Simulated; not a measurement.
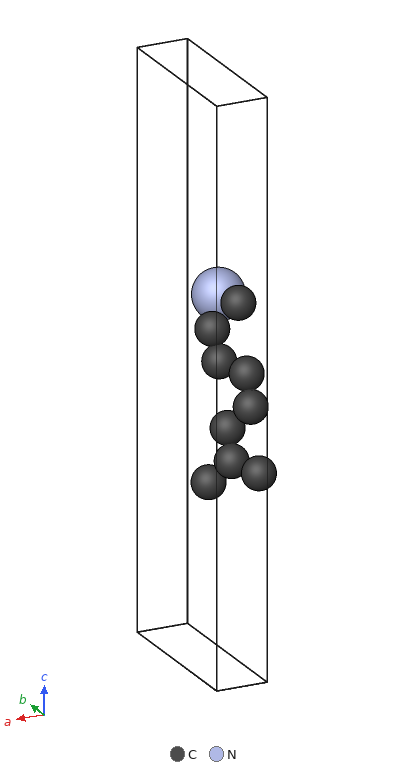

We look at a space-filling model of the crystal from a general direction. Thin lines show the simulation cell, with boundary atoms drawn in all their periodic places. Cell: a = 2.459 Å, b = 8.870 Å, c = 25.886 Å, α = 90.00°, β = 90.00°, γ = 97.97°.

Summary of the structure:

- Chemical formula C8N.
- Atoms per cell: 9 (8 C, 1 N).

Its origin is a structure based on an entry of the Materials Project, from which, or from its relaxed cell, a slab was cut and an adsorbate added. The atoms were relaxed in a fixed cell with the program, DFT PBEsol, scalar-relativistic, plane waves, PAW, but for four held in place.

Some atoms or directions were held in place while the rest relaxed, and force components of up to 2.8 eV/Å remain.

The PBEsol relaxation behind this (9 atoms in its input) took 1.7 min on 2 threads of Intel Xeon 6975P-C (Granite Rapids), with a peak memory of 0.89 GiB. The host was shared, and the program was a development build.
